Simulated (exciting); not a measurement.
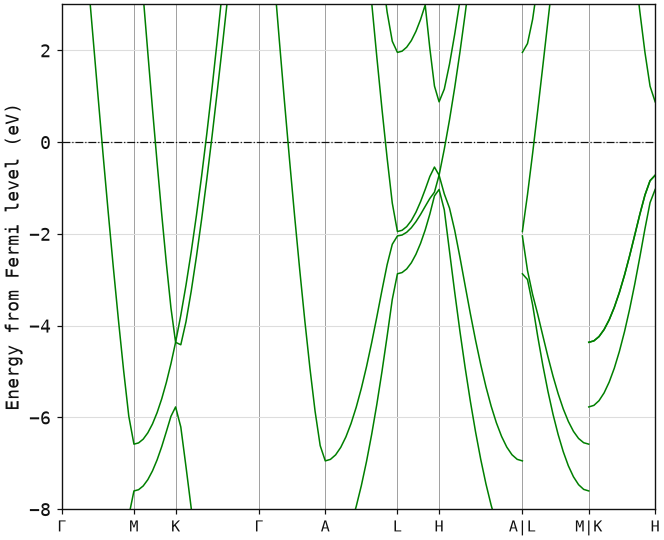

Describe the figure.

Band structure of Si, space group P6/mmm, 1 atom in the cell (a = 2.621 Å, c = 2.466 Å (hexagonal axes)). Method: BLYP with D2 dispersion, all-electron LAPW+lo, shipped species files, valence relativity iora*, no spin polarisation, no spin-orbit coupling, 12×12×11 k mesh, Gaussian smearing of 0.027 eV (exciting sodium). Energies are counted from the Fermi level.

A metal: 2 bands cross the Fermi level along this path. Bands cross the Fermi level on Γ–M, M–K, K–Γ, Γ–A, A–L, H–A and L–M, and not on L–H and K–H. At H the nearest levels lie 0.72 eV below and 0.88 eV above the Fermi level.

This isn't the form of Si at room conditions, which is diamond.

The BLYP+D2 band structure behind this took 18 s on one thread of AMD EPYC 7R43 (Zen 3). The command was `OMP_NUM_THREADS=1 exciting_smp`. The host was shared, so the time is rough.
